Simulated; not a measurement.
Given this structure:

```xyz
8
Lattice="4.5420 0.0000 0.0000 0.0000 4.5420 0.0000 0.0000 0.0000 4.5420" Properties=species:S:1:pos:R:3 pbc="T T T"
Zr    0.0000    0.0000    0.0000
N     2.2710    0.0000    0.0000
Zr    0.0000    2.2710    2.2710
N     2.2710    2.2710    2.2710
Zr    2.2710    0.0000    2.2710
N     0.0000    0.0000    2.2710
Zr    2.2710    2.2710    0.0000
N     0.0000    2.2710    0.0000
```

Q: Say what kind of structure these coordinates give.

A: The solid is ZrN. The symmetry is that of Fm-3m (No. 225), on a face-centred cubic lattice. Its structure type: rock salt (NaCl type). Content of the cell: 4 Zr, 4 N (Z = 4).

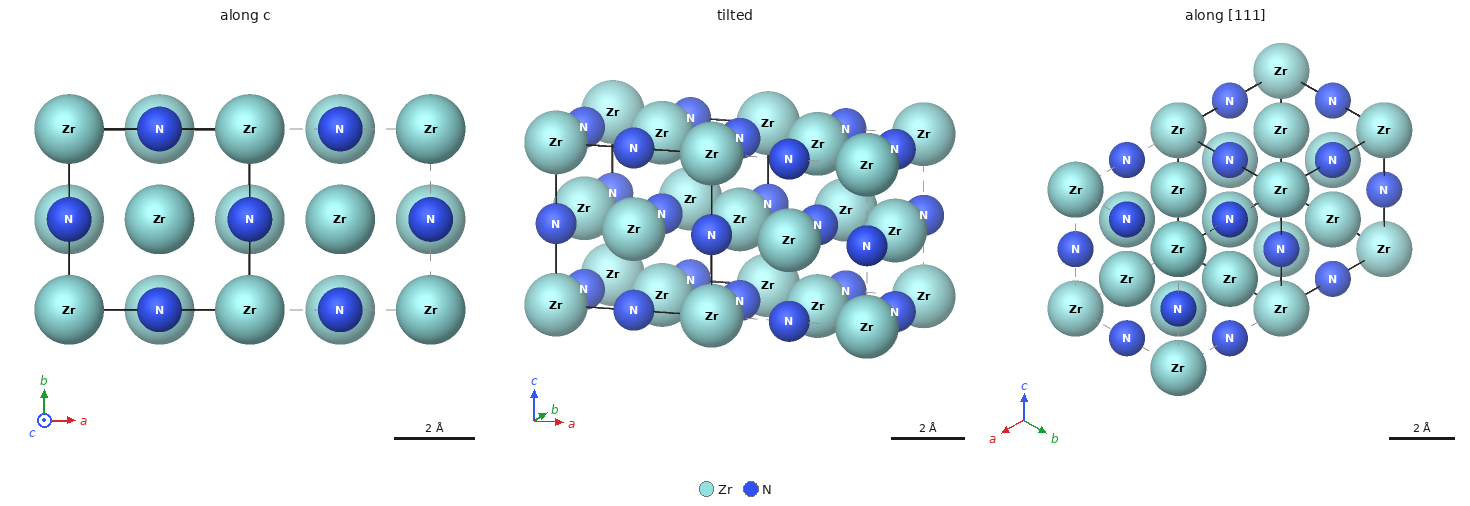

Shown here is a spheres-only view of the crystal, taken along the c axis, slightly off an axis and along [111]. The picture spans 2×1×1 cells, one conventional unit cell being drawn with solid lines. Colours: zirconium light teal, nitrogen blue.

Starting structure: a structure as deposited in the Crystallography Open Database. The cell was then strained or its atoms displaced on purpose. It was run through an electronic-structure code as a DFT input.

Run time: the PBEsol phonon run behind this took 33 s of wall time on one thread of Arm Neoverse V1, with a peak memory of 0.62 GiB. Command: `dft run input.yaml --threads 1 --pin off --max-ram 3072MiB --backend cpu --events-out ev --progress --plain --runs-dir out`. The host was shared, and the program was a development build.
